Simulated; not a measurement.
# YbZn (Pm-3m): convergence with smearing width

Aim: find how far smearing width must go before the results for YbZn settle, at r2SCAN. This setting moves, with any that are tied to it; all else stays.

All numbers are computed with an electronic-structure code; they aren't measurements. Logs are shortened: lines on timing, memory, paths and dates and some standing lists are left out, and cuts for length are marked.

## Step 1: The crystal as given

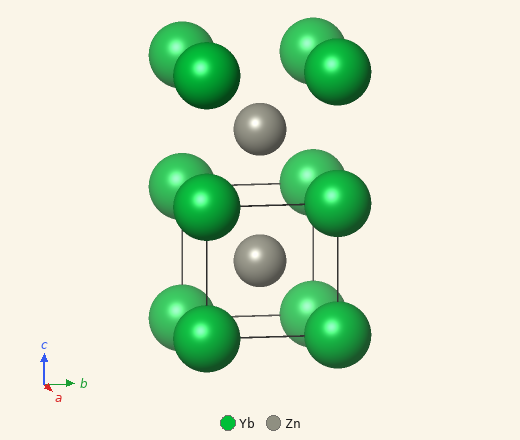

The structure, seen slightly off an axis (ytterbium green, zinc grey).

The cell comes from a database or a generator and needn't be the stable form of this composition.

## Step 2: With smearing width 0.3 eV

Contents of input.yaml:

```yaml
crystal:
  lattice:
    - [3.611772, 0.0, 0.0]
    - [0.0, 3.611772, 0.0]
    - [0.0, 0.0, 3.611772]
  atoms:
    - { symbol: Yb, position: [0.0, 0.0, 0.0], spin: 1.0 }
    - { symbol: Zn, position: [0.5, 0.5, 0.5] }
hamiltonian:
  xc: r2scan
  pseudopotentials: { kind: paw }
magnetization:
  spin_polarized: true
kpoints:
  mp_grid: { grid: [6, 6, 6] }
scf:
  occupations: { method: fermi_dirac, width: 0.3 }
output:
  forces: true
  stress: true
  eigenvalues: true
```

Potentials or basis: built-in PAW.

On the command line:

```console
> dft run input.yaml --threads 2 --pin off --max-ram 5632MiB --backend cpu --events-out ev --progress --plain --runs-dir out
```

It took 11 s on 2 threads of Arm Neoverse V1, shared host; peak memory 0.45 GiB.

What came out:

| Property | Result |
| --- | --- |
| Free energy | -17132.6660 eV |
| Pressure | -2.2 GPa |
| Band gap on the k mesh | none (metal or under the smearing width) |
| Net moment | 0.00 μB per cell |
| Absolute moment | 0.00 μB per cell |

## Step 3: With smearing width 0.2 eV

input.yaml, as its differences from that of step 2:

```diff
@@ -16,3 +16,3 @@
 scf:
-  occupations: { method: fermi_dirac, width: 0.3 }
+  occupations: { method: fermi_dirac, width: 0.2 }
 output:
```

Potentials or basis: built-in PAW.

On the command line:

```console
> dft run input.yaml --threads 2 --pin off --max-ram 5632MiB --backend cpu --events-out ev --progress --plain --runs-dir out
```

Wall time 11 s (2 threads of Arm Neoverse V1, shared host); peak memory 0.45 GiB.

Results:

| Item | Value |
| --- | --- |
| Free energy | -17132.4360 eV |
| Pressure | -2.2 GPa |
| Band gap on the k mesh | none (metal or under the smearing width) |
| Net moment | 0.00 μB per cell |
| Absolute moment | 0.00 μB per cell |

## Step 4: With smearing width 0.15 eV

input.yaml, as its differences from that of step 3:

```diff
@@ -16,3 +16,3 @@
 scf:
-  occupations: { method: fermi_dirac, width: 0.2 }
+  occupations: { method: fermi_dirac, width: 0.15 }
 output:
```

On the command line:

```console
> dft run input.yaml --threads 2 --pin off --max-ram 5632MiB --backend cpu --events-out ev --progress --plain --runs-dir out
```

Wall time 13 s (2 threads of Arm Neoverse V1, shared host); peak memory 0.45 GiB.

Results:

```
Free energy            : -17132.3467 eV
Pressure               : -2.3 GPa
Band gap on the k mesh : none (metal or under the smearing width)
Net moment             : 0.00 μB per cell
Absolute moment        : 0.00 μB per cell
```

## Step 5: With smearing width 0.1 eV

input.yaml, as its differences from that of step 4:

```diff
@@ -16,3 +16,3 @@
 scf:
-  occupations: { method: fermi_dirac, width: 0.15 }
+  occupations: { method: fermi_dirac, width: 0.1 }
 output:
```

On the command line:

```console
> dft run input.yaml --threads 2 --pin off --max-ram 5632MiB --backend cpu --events-out ev --progress --plain --runs-dir out
```

Wall time 17 s (2 threads of Arm Neoverse V1, shared host); peak memory 0.44 GiB.

What came out:

```yaml
Free_energy: -17132.2793 eV
Pressure: -2.4 GPa
Band_gap_on_the_k_mesh: none (metal or under the smearing width)
Net_moment: 0.08 μB per cell
Absolute_moment: 0.08 μB per cell
Site_moments: Yb +0.08; Zn +0.00 μB
```

## Step 6: With smearing width 0.05 eV

input.yaml, as its differences from that of step 5:

```diff
@@ -16,3 +16,3 @@
 scf:
-  occupations: { method: fermi_dirac, width: 0.1 }
+  occupations: { method: fermi_dirac, width: 0.05 }
 output:
```

Potentials or basis: built-in PAW.

On the command line:

```console
> dft run input.yaml --threads 2 --pin off --max-ram 5632MiB --backend cpu --events-out ev --progress --plain --runs-dir out
```

Run time: 18 s. Hardware: 2 threads of Arm Neoverse V1, shared host; peak memory 0.44 GiB.

The run converged. Its results:

```yaml
Free_energy: -17132.2428 eV
Pressure: -2.6 GPa
Band_gap_on_the_k_mesh: none (metal or under the smearing width)
Net_moment: 0.00 μB per cell
Absolute_moment: 0.00 μB per cell
```

## Step 7: With smearing width 0.025 eV

input.yaml, as its differences from that of step 6:

```diff
@@ -16,3 +16,3 @@
 scf:
-  occupations: { method: fermi_dirac, width: 0.05 }
+  occupations: { method: fermi_dirac, width: 0.025 }
 output:
```

On the command line:

```console
> dft run input.yaml --threads 2 --pin off --max-ram 5632MiB --backend cpu --events-out ev --progress --plain --runs-dir out
```

Run time: 13 s. Hardware: 2 threads of Arm Neoverse V1, shared host; peak memory 0.44 GiB.

It converged, with:

* Free energy: -17132.2372 eV
* Pressure: -2.6 GPa
* Band gap on the k mesh: none (metal or under the smearing width)
* Net moment: 0.00 μB per cell
* Absolute moment: 0.00 μB per cell

## Step 8: With smearing width 0.01 eV

input.yaml, as its differences from that of step 7:

```diff
@@ -16,3 +16,3 @@
 scf:
-  occupations: { method: fermi_dirac, width: 0.025 }
+  occupations: { method: fermi_dirac, width: 0.01 }
 output:
```

On the command line:

```console
> dft run input.yaml --threads 2 --pin off --max-ram 5632MiB --backend cpu --events-out ev --progress --plain --runs-dir out
```

Wall time 13 s (2 threads of Arm Neoverse V1, shared host); peak memory 0.45 GiB.

Results (log left out):

- Free energy: -17132.2358 eV
- Pressure: -2.6 GPa
- Band gap on the k mesh: none (metal or under the smearing width)
- Net moment: 0.03 μB per cell
- Absolute moment: 0.04 μB per cell
- Site moments: Yb +0.03; Zn -0.00 μB

## Step 9: With smearing width 0.005 eV

input.yaml, as its differences from that of step 8:

```diff
@@ -16,3 +16,3 @@
 scf:
-  occupations: { method: fermi_dirac, width: 0.01 }
+  occupations: { method: fermi_dirac, width: 0.005 }
 output:
```

Potentials or basis: built-in PAW.

On the command line:

```console
> dft run input.yaml --threads 2 --pin off --max-ram 5632MiB --backend cpu --events-out ev --progress --plain --runs-dir out
```

The log of the run:

```text
Warning: where an SCF of this run starts from atoms to list the orders of its open shells, Yb (site 0, from 0) starts with 0.44 μB on its 4f shell and 0.44 μB on its 5d shell, in the place of the 1.00 μB that the deck gives it: its open shells can hold no more by Hund's first rule. To start from spheres of the given moment, type scf.initial_density.shell_occupations: []
Warning: RAYON_NUM_THREADS=2 ignored (pool sized by the plan → 2); use --threads N
Engine: dft, aarch64-unknown-linux-gnu
Pseudopotentials: kind: paw
Pseudopotential: Yb, paw, valence charge 24, recommended cutoff 500 eV (meta_gga), Yb.paw
Pseudopotential: Zn, paw, valence charge 12, recommended cutoff 500 eV (meta_gga), Zn.paw
Functional definition: r2SCAN
  parameter k0 = 0.174
  parameter k1 = 0.065
  parameter a1 = 4.9479
  exchange = r2scan_x(k0 = k0, k1 = k1, a1 = a1)
  correlation = r2scan_c
Crystal: 2 atoms, lattice volume = 47.115 Å³
Basis set: ecut = 500 eV, 1213 PW (Γ), exchange–correlation on 108×108×108 points (64 copies of the dense FFT grid, shifted against one another)
Bands: 23, of which v1, the nominal top of the filled ones, is band 18 counted from 1 (17 counted from 0)
Symmetry: 48 space group operations
Space group: Pm-3m (ITA 221), of the structure as read, at distance tolerance 3.6e-5 Å
Magnetic group: BNS 221.92 (UNI 1594), of the structure as read, at distance tolerance 3.6e-5 Å
k-points: 20 of 216
Non-local potential: Yb, projectors of the file, l = 0: 3, l = 1: 2, l = 2: 2, l = 3: 3
Non-local potential: Zn, projectors of the file, l = 0: 2, l = 1: 2, l = 2: 3, l = 3: 1
PAW form: soft (Blöchl's): semilocal exchange-correlation on the pseudo side does not see the compensation charge
PAW frozen core: Yb, regenerated for the run's functional (the file was generated under x = pbe(κ = 0.804, μ = 0.2195149727645171), c = pbe(β = 0.06672455060314922))
PAW frozen core: Zn, regenerated for the run's functional (the file was generated under x = pbe(κ = 0.804, μ = 0.2195149727645171), c = pbe(β = 0.06672455060314922))
PAW one-centre angular grid: Yb, 2702 points (default); XC on 160 Gauss nodes
PAW one-centre angular grid: Zn, 590 points (default); XC on 261 of its mesh's 2673 points in the sphere
Initial density: superposition of atomic densities (chi_scale 0.1, normalization cell)
Starting moments: Σ|m| = 1 μB on 1 of 2 sites
Initial wavefunctions: pseudopotential atomic-orbital guess
Functional: x = r2scan, c = r2scan; τ floored in thin density (d = 2e-4 eV/Å³)
iter 1 solved again at ethr=8.73e-4 eV; its pass at ethr=3.10e-3 eV (dr2=3.14e-1 eV) is discarded
SCF iter   1: F=—  HF=-17132.109191 eV  |F-HF|=—  |Δ(HF+E_count)|=         —  Δρ=2.41e-2 (↑2.41e-2 ↓2.27e-2)  dr2=3.13e-1  dr2_τ=2.97e-3  dr2_m=1.56e-1  M=0.312 μB ∫|m|=0.320 μB  β_m=0.47  ethr=8.73e-4  ⟨swp⟩=2.5  Hψ=6231  notcnv=0
Mixer restart at iter 1: flushing history
preconditioner: auto → Resta (q_TF=auto, 2.609 Å⁻¹)  ε∞=10.4  [insulator: Δε(μ)=0.017 eV  Ē_g=10.302 eV  σ=0.005 eV  W_gap=0.58  n_scr=18 (ndim 8)  ℏωp=31.5 eV  f_vac=0.000  D(μ)=5.75/eV (n_scr^D=80)  ε∞_Penn≈10.4]
spin=Collinear: Resta preconditioning applied to the charge; magnetization (m = ρ↑ − ρ↓) channel mixes plain (no charge-response kernel on spin).
SCF iter   2: F=—  HF=-17132.162170 eV  |F-HF|=—  |Δ(HF+E_count)|=   5.30e-2  Δρ=1.42e-2 (↑1.42e-2 ↓1.05e-2)  dr2=1.19e-1  dr2_τ=1.16e-3  dr2_m=3.82e-2  M=0.306 μB ∫|m|=0.311 μB  β_m=1.00  ethr=8.70e-4  ⟨swp⟩=2.8  Hψ=1792  notcnv=0  κ⁻¹=1.0e0(r=1)
[... 11 lines left out ...]
SCF iter  14: F=—  HF=-17132.235433 eV  |F-HF|=—  |Δ(HF+E_count)|=   3.62e-5  Δρ=6.42e-5 (↑6.42e-5 ↓2.77e-5)  dr2=1.27e-6  dr2_τ=5.12e-9  dr2_m=6.74e-7  M=0.028 μB ∫|m|=0.036 μB  β_m=1.00  ethr=1.18e-8  ⟨swp⟩=2.5  Hψ=1680  notcnv=0  defer=31  κ⁻¹=1.4e-5(r=8)
SCF iter  15: F=—  HF=-17132.235436 eV  |F-HF|=—  |Δ(HF+E_count)|=   3.06e-6  Δρ=1.53e-5 (↑1.53e-5 ↓1.51e-5)  dr2=1.05e-7  dr2_τ=7.99e-10  dr2_m=5.41e-8  M=0.028 μB ∫|m|=0.037 μB  β_m=1.00  ethr=3.52e-9  ⟨swp⟩=2.7  Hψ=1845  notcnv=0  defer=31  κ⁻¹=5.1e-6(r=8)
SCF iter  16: F=—  HF=-17132.235436 eV  |F-HF|=—  |Δ(HF+E_count)|=   2.54e-8  Δρ=2.42e-5 (↑6.64e-6 ↓2.42e-5)  dr2=2.09e-7  dr2_τ=1.05e-9  dr2_m=5.60e-8  M=0.028 μB ∫|m|=0.037 μB  β_m=1.00  ethr=2.93e-10  ⟨swp⟩=3.0  Hψ=2157  notcnv=0  defer=31  κ⁻¹=8.0e-6(r=8)
SCF iter  17: F=—  HF=-17132.235436 eV  |F-HF|=—  |Δ(HF+E_count)|=   5.59e-7  Δρ=4.37e-6 (↑4.37e-6 ↓4.21e-6)  dr2=2.03e-8  dr2_τ=2.54e-10  dr2_m=4.48e-10  M=0.028 μB ∫|m|=0.037 μB  β_m=1.00  ethr=2.93e-10  ⟨swp⟩=3.0  Hψ=1814  notcnv=0  defer=31  κ⁻¹=2.6e-6(r=8)
SCF iter  18: F=—  HF=-17132.235436 eV  |F-HF|=—  |Δ(HF+E_count)|=   1.15e-7  Δρ=3.31e-6 (↑2.16e-6 ↓3.31e-6)  dr2=1.23e-8  dr2_τ=6.54e-11  dr2_m=6.48e-10  M=0.028 μB ∫|m|=0.038 μB  β_m=1.00  ethr=5.64e-11  ⟨swp⟩=2.3  Hψ=1651  notcnv=0  defer=31  κ⁻¹=2.1e-6(r=8)
SCF iter  19: F=—  HF=-17132.235436 eV  |F-HF|=—  |Δ(HF+E_count)|=   7.35e-8  Δρ=8.77e-7 (↑6.63e-7 ↓8.77e-7)  dr2=7.69e-10  dr2_τ=6.23e-12  dr2_m=2.57e-11  M=0.028 μB ∫|m|=0.038 μB  β_m=1.00  ethr=3.42e-11  ⟨swp⟩=2.6  Hψ=1830  notcnv=0  defer=31  κ⁻¹=3.0e-6(r=8)
iter 20 did not close the SCF: its close was put off for a magnetic moment that had not settled (scf_convergence_deferred on its scf_iter line)
SCF iter  20: F=-17132.235436 eV  HF=-17132.235436 eV  |F-HF|=4.70e-8  |Δ(HF+E_count)|=   1.80e-9  Δρ=5.14e-6 (↑4.54e-6 ↓5.14e-6)  dr2=4.01e-8  dr2_τ=4.95e-12  dr2_m=4.20e-11  M=0.028 μB ∫|m|=0.038 μB  β_m=1.00  ethr=2.14e-12  ⟨swp⟩=6.2  Hψ=4021  notcnv=0  κ⁻¹=2.8e-6(r=8)
SCF iter  21: F=-17132.235436 eV  HF=-17132.235436 eV  |F-HF|=4.22e-10  |Δ(HF+E_count)|=  5.60e-10  Δρ=3.59e-7 (↑3.59e-7 ↓3.39e-7)  dr2=8.42e-11  dr2_τ=1.02e-12  dr2_m=2.08e-12  M=0.028 μB ∫|m|=0.038 μB  ethr=2.14e-12  ⟨swp⟩=2.0  Hψ=3395  notcnv=0
SCF 1 converged in 21 iterations: F = -17132.235436 eV  dr2 = 8.42e-11
this state was not tested for a lower state beside it, because the mixer in use, unlike msr1, does not test its closes by its own steps (another_mixer; see scf.mixing.algorithm and scf.lower_state_search)
SCF converged after 21 iterations
Magnetization: 0.0277 μB (18.0139 up, 17.9861 down)
Absolute magnetization: 0.0378 μB (∫|ρ↑−ρ↓|, with the PAW one-centre terms)
Spin contamination: 0.0006 ħ² per cell (⟨S²⟩ above its minimum at these occupations)
Per-site moments (μB) at R_I (Å): [(0.032295942902896634, 1.2902531006793985), (-0.0012502604263703847, 1.2902531006793985)]
Free energy (F): -17132.235436 eV
Harris-Foulkes:  -17132.235436 eV  (|F-HF|=4.22e-10)
Internal energy: -17132.235113 eV  (E = F + TS)
E sigma→0 (E₀):  -17132.235275 eV
Entropy (-TS):   -0.000324 eV (-0.162 meV/atom)
Fermi energy:    11.329771 eV
--- Per-component energies (eV) ---
  E_band       = 66.160597
  E_kinetic    = 487.116441
  E_local      = -7546.635748  (includes V_loc(G=0)·N_el)
  E_nonlocal   = 1151.913046
  E_hartree    = 3258.693144
  E_xc         = -285.948564
  E_vxc        = -284.979267  (∫ρ·V_xc dr)
  E_paw        = -9204.952105  (= ΣΔE_a)
  E_vpaw       = -276.229720  (= ΣTr[D̂ρ^β])
  E_aug_tail   = -0.000035  (compensation charges beyond the density's cutoff)
  E_vtau       = 17.589080  (kinetic-family band-sum trace: ∫τ·v_τ [+ j·A + Jᵃ·Aᵃ] dr)
  E_ewald      = -4993.087878
  E_core_change = 0.666588  (= ΣΔE_core)
  E_smearing   = -0.000324  (= −TS)
  E_closure    = 0.000000  (closes the sum)
  Σ components = -17132.235436   (vs F -17132.235436, Δ=0.00e0)
--- Forces (eV/Å), atoms counted from 1 ---
  atom   1  Yb    -0.00000000     0.00000000     0.00000000
  atom   2  Zn     0.00000000    -0.00000000     0.00000000
  max |Σ_I F_I| component: 6.97e-29 eV/Å
--- Stress (GPa, compression-positive) ---
       -2.644970       0.000000       0.000000
        0.000000      -2.644970       0.000000
        0.000000       0.000000      -2.644970
  P = ⅓ Tr σ = -2.6450 GPa (-26.450 kbar)
--- Band table (eV; the first three rows and the last of 40) ---
  k-point 0 ↑: bands = ["-41.6914", "-13.3086", "-13.3086", "-13.3086", "3.9542", "4.0642", "4.0642", "4.2575", "4.2575", "4.2575", "10.9728", "10.9728", "10.9728", "10.9999", "11.0041", "11.0041", "11.0041", "12.6937", "12.6937", "16.4324", "16.4324", "16.4324", "17.7363"]
  k-point 1 ↑: bands = ["-41.6894", "-13.3711", "-13.3031", "-13.3031", "4.0759", "4.1000", "4.2475", "4.2475", "4.2608", "4.3782", "10.9339", "10.9858", "10.9858", "10.9926", "10.9981", "11.0127", "11.0127", "12.0195", "12.8465", "15.4278", "15.4278", "15.9914", "17.7856"]
  k-point 2 ↑: bands = ["-41.6853", "-13.4936", "-13.2922", "-13.2922", "4.0993", "4.1748", "4.2277", "4.2277", "4.2672", "5.5685", "9.7834", "10.9727", "10.9946", "11.0005", "11.0055", "11.0055", "11.0425", "11.0425", "13.1960", "14.4018", "14.4018", "17.2299", "17.8879"]
  k-point 19 ↓: bands = ["-41.6508", "-13.4741", "-13.4741", "-13.4741", "4.1510", "4.1510", "4.1510", "4.3741", "4.3741", "10.0925", "10.0925", "10.0925", "10.2273", "11.0026", "11.0026", "11.0026", "11.1229", "11.1229", "11.1229", "11.7874", "16.9502", "16.9502", "16.9502"]
```

Wall time 10 s (2 threads of Arm Neoverse V1, shared host); peak memory 0.44 GiB.

What came out:

```yaml
Free_energy: -17132.2354 eV
Pressure: -2.6 GPa
Band_gap_on_the_k_mesh: none (metal or under the smearing width)
Net_moment: 0.03 μB per cell
Absolute_moment: 0.04 μB per cell
Site_moments: Yb +0.03; Zn -0.00 μB
```

## Step 10: Result

```
smearing width  energy less the tightest run, at zero smearing (meV/atom)  pressure (GPa)  absolute moment (μB)  SCF cycles  CPU time (s)  peak memory (GiB)
        0.3 eV                                                     -19.20           -2.17                  0.00          22            21               0.45
        0.2 eV                                                      -1.86           -2.24                  0.00          23            21               0.45
       0.15 eV                                                       3.88           -2.31                  0.00          27            25               0.45
        0.1 eV                                                       4.74           -2.43                  0.08          36            33               0.44
       0.05 eV                                                       0.84           -2.60                  0.00          41            35               0.44
      0.025 eV                                                      -0.24           -2.65                  0.00          27            25               0.44
       0.01 eV                                                      -0.07           -2.65                  0.04          28            25               0.45
      0.005 eV                                                       0.00           -2.64                  0.04          21            19               0.44
```

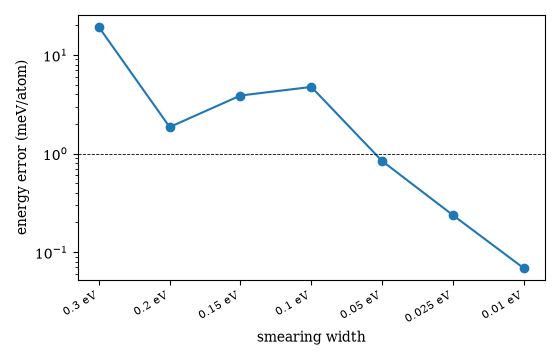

Size of the energy error against the tightest run, which is left out; errors under 0.01 meV/atom are drawn at 0.01, and the dashed line marks 1 meV/atom.

Against the tightest run, the energy stays within 1 meV/atom from 0.05 eV on; the pressure stays within 0.1 GPa from 0.05 eV on; the absolute moment stays within 0.02 μB from 0.01 eV on. Narrower smearing needs a denser k mesh, so at a fixed mesh the narrowest width isn't the most accurate. The tightest run that finished is the yardstick and may itself not be fully converged.

Caveats: the magnetic or orbital state may not be the lowest; spin-orbit coupling is left out, which moves the levels of the heavy elements; without U or exact exchange the place of the open f shell is unreliable, which can spoil levels, moments and volumes; the PAW data sets come from PBE, with cores solved anew for the run's functional, which leaves a small shift of forces and pressure; the starting moments weren't kept.
